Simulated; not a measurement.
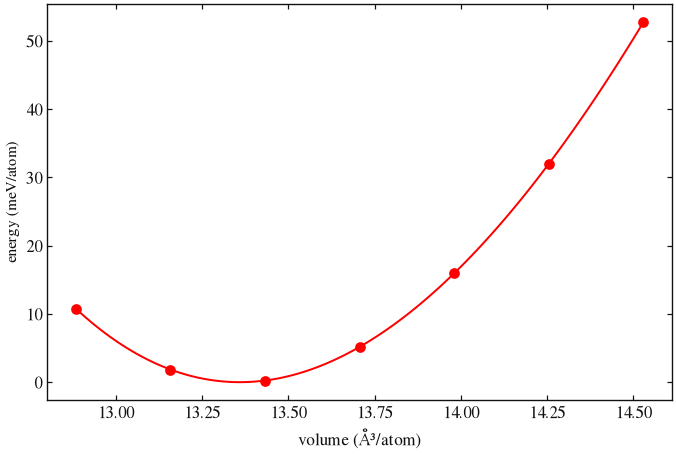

Plotted: energy against volume for Al₂Ru, space group I4/mmm (No. 139).

The given structure:
```xyz
3
Lattice="-1.5604 1.5604 4.2218 1.5604 -1.5604 4.2218 1.5604 1.5604 -4.2218" Properties=species:S:1:pos:R:3 pbc="T T T"
Ru    0.0000    0.0000    0.0000
Al    0.0000    0.0000    2.8776
Al    0.0000    0.0000    5.5660
```

Computed with an electronic-structure code: all-electron LAPW DFT, no spin polarisation; energies at scaled volumes of the given cell, shape and fractions fixed, counted from the fit's minimum, third-order Birch-Murnaghan fit. Level: LDA.

- k mesh: 12×12×12
- occupations: Fermi–Dirac
- smearing width: 0.05 eV
- potentials: all electron LAPW, scalar relativistic
- program settings: basis error eV/atom 0.002

From this curve and the settings, what does the calculation give for the pressure at the same points?

The pressure falls from 7.52 GPa at volume 12.88 Å³/atom to −13.39 GPa at 14.53 Å³/atom, and changes sign near 13.36 Å³/atom.

```json
{"volume (Å³/atom)": "12.88", "pressure (GPa)": "7.52"}
{"volume (Å³/atom)": "13.16", "pressure (GPa)": "3.01"}
{"volume (Å³/atom)": "13.43", "pressure (GPa)": "-1.03"}
{"volume (Å³/atom)": "13.71", "pressure (GPa)": "-4.65"}
{"volume (Å³/atom)": "13.98", "pressure (GPa)": "-7.89"}
{"volume (Å³/atom)": "14.25", "pressure (GPa)": "-10.79"}
{"volume (Å³/atom)": "14.53", "pressure (GPa)": "-13.39"}
```

Limits of the calculation: the atomic fractions, and in a volume scan the shape, are frozen while scaling, which makes layered, chain and framework solids too stiff.

The LDA equation of state behind this (3 atoms in its input) needed 2.1 min on 2 threads of Arm Neoverse V2. The host was shared, and the program was a development build.
